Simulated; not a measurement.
System: SnSe₂, space group P-3m1 (No. 164).

Structure:
```xyz
3
Lattice="3.8110 0.0000 0.0000 -1.9055 3.3004 0.0000 0.0000 0.0000 6.1360" Properties=species:S:1:pos:R:3 pbc="T T T"
Sn    0.0000    0.0000    0.0000
Se    1.9055    1.1001    4.6081
Se    0.0000    2.2003    1.5279
```

Method: plane-wave DFT, no spin polarisation; elastic constants in Voigt order on the axes of the given cell. Level: PBE.

- k mesh: 6×6×4
- occupations: fixed
- potentials: built-in PAW
- wave cutoff: 420 eV
- density cutoff: 1680 eV
- program settings: xc grid level 2, xc grid task forces

Describe the result: the Young's modulus as a function of direction in the xy, xz and yz planes.

Over all directions E runs from 24 to 95 GPa, a ratio of 4.0, a strong anisotropy. E is 95 GPa along x, 95 GPa along y and 28 GPa along z, and 29 GPa along the body diagonal x + y + z. The Hill averages are K = 37 GPa and G = 19 GPa; K/G = 1.97.

Stiffness matrix C (GPa), Voigt order:
```tsv
	xx	yy	zz	yz	xz	xy
xx	110.8	33.8	18.3	-1.7	0.0	0.0
yy	33.8	110.8	18.3	1.7	0.0	0.0
zz	18.3	18.3	32.6	0.0	0.0	0.0
yz	-1.7	1.7	0.0	8.5	0.0	0.0
xz	0.0	0.0	0.0	0.0	8.5	-1.7
xy	0.0	0.0	0.0	0.0	-1.7	38.5
```

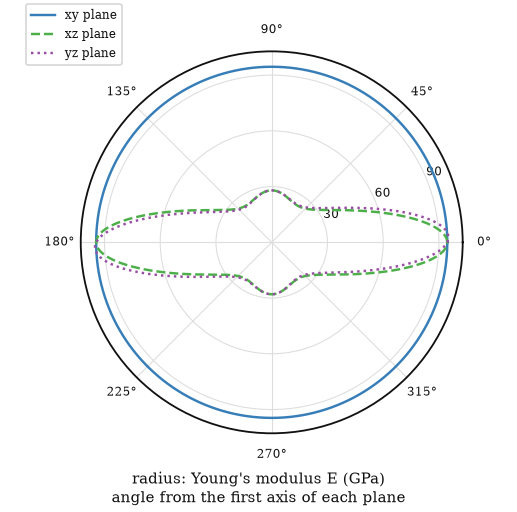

The PBE elastic-constant run behind this (3 atoms in its input) took 2 min on 2 threads of Intel Xeon at 2.5 GHz (Skylake/Cascade Lake), with a peak memory of 0.47 GiB. Launch command: `dft run input.yaml --threads 2 --pin off --max-ram 5632MiB --backend cpu --events-out ev --progress --plain --runs-dir out`. The host was shared with other jobs. The program was a development build.
